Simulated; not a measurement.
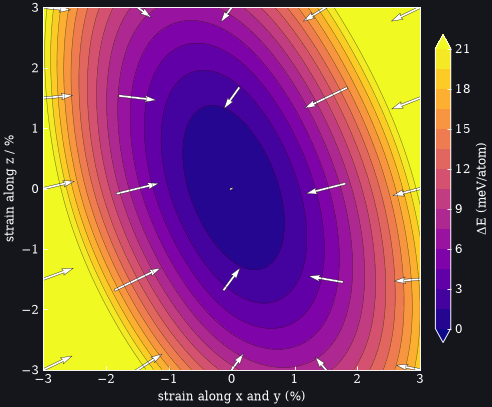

Energy landscape of TiAl3 (Pm-3m, No. 221; 4 atoms in the cell). The cell is strained homogeneously, by one strain along x and y and another along z, with fractional coordinates fixed (x, y and z along the cube axes). First axis: strain along x and y. Second axis: strain along z. The scan uses a 5 × 5 grid. All energies are given in meV/atom relative to the lowest grid point. Level of theory: DFT r2SCAN, scalar-relativistic, plane waves, PAW. Settings: cutoff 500 eV, k-mesh 12×12×12, gaussian smearing 0.15 eV, no spin polarisation.

The picture shows filled contours, arrows along the force (downhill), their lengths compressed, one colour for all values above the top of the scale. Between grid points the surface is interpolated. 

What does the map say about the system?

Answer. The lowest grid point is at strain along x and y = 0.0 %, strain along z = 0.0 %. It is the only kind of minimum in the scanned range. The highest grid point, strain along x and y = −3.0 %, strain along z = −3.0 %, lies 49.9 meV/atom above the lowest. Round the minimum the valley is somewhat tilted: raising strain along x and y shifts the best value of strain along z downwards (coupling k₁₂/√(k₁₁k₂₂) about 0.4).
